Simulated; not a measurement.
Structure data:

```
Cd Te
1.0
     4.53255    0.00000    0.00000
    -2.26628    3.92531    0.00000
     0.00000    0.00000   13.10245
Cd Te
3 3
Direct
  0.33333 0.66667 0.10595
  0.00000 0.00000 0.67085
  0.66667 0.33333 0.38840
  0.33333 0.66667 0.74147
  0.00000 0.00000 0.45901
  0.66667 0.33333 0.17656
```

Q: Describe what this structure looks like.

A: Chemical formula CdTe. Space group P3m1 (No. 156), lattice primitive hexagonal. There are 6 atoms in the cell: 3 Cd, 3 Te. Cd takes three kinds of site: 1b with three Te in a trigonal pyramidal arrangement at 2.78 Å; 1a with four Te in a tetrahedral arrangement at 2.78 Å; 1c with four Te in a tetrahedral arrangement at 2.78 Å. Te takes three kinds of site: 1b with three Cd in a trigonal pyramidal arrangement at 2.78 Å; 1a with four Cd in a tetrahedral arrangement at 2.78 Å; 1c with four Cd in a tetrahedral arrangement at 2.78 Å. The contacts within bonding distance build CdTe layers parallel to (001).

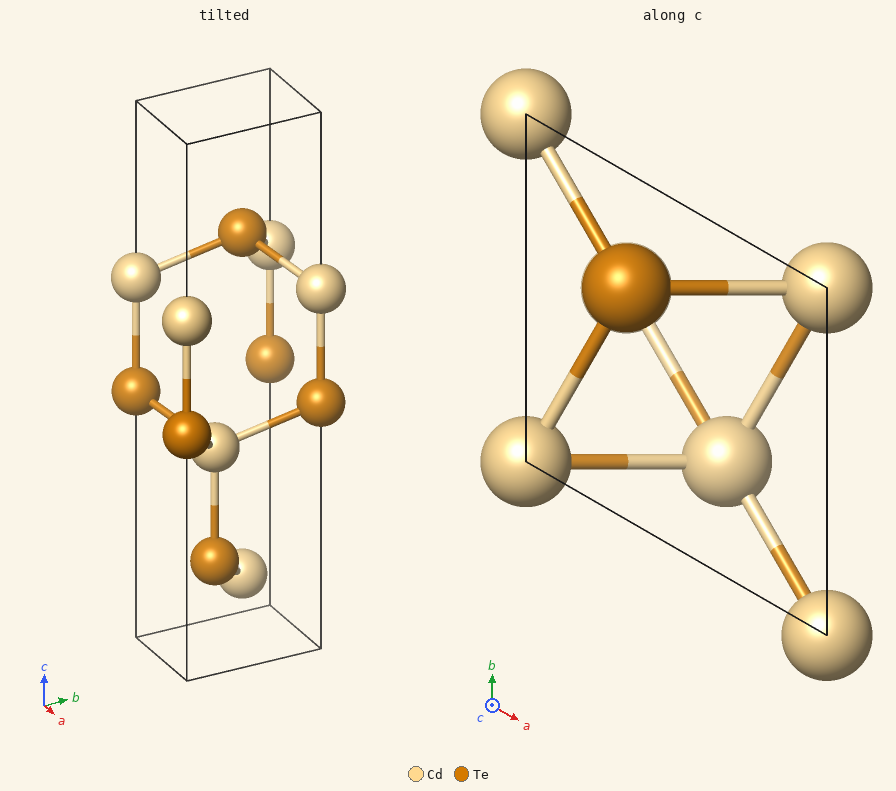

View slightly off an axis and along the c axis, drawn as a ball-and-stick model. The lines enclose the conventional unit cell; boundary atoms appear with their images.

Starting structure: a structure as deposited in the Crystallography Open Database. The crystal was then opened or pressed together across a cut. An electronic-structure calculation with the program was run on it.

At this level of theory the run's own cell isn't at rest (forces up to 0.9 eV/Å), so its distances can differ from those at equilibrium, the more so the softer the solid.

Run time: the PBE single point behind this (6 atoms in its input) needed 32 s (wall time) on 2 threads of Intel Xeon at 2.5 GHz (Skylake/Cascade Lake), with a peak memory of 0.64 GiB. Command: `dft run input.yaml --threads 2 --pin off --max-ram 5120MiB --backend cpu --events-out ev --progress --plain --runs-dir out`. The host was shared, and the program was a development build.
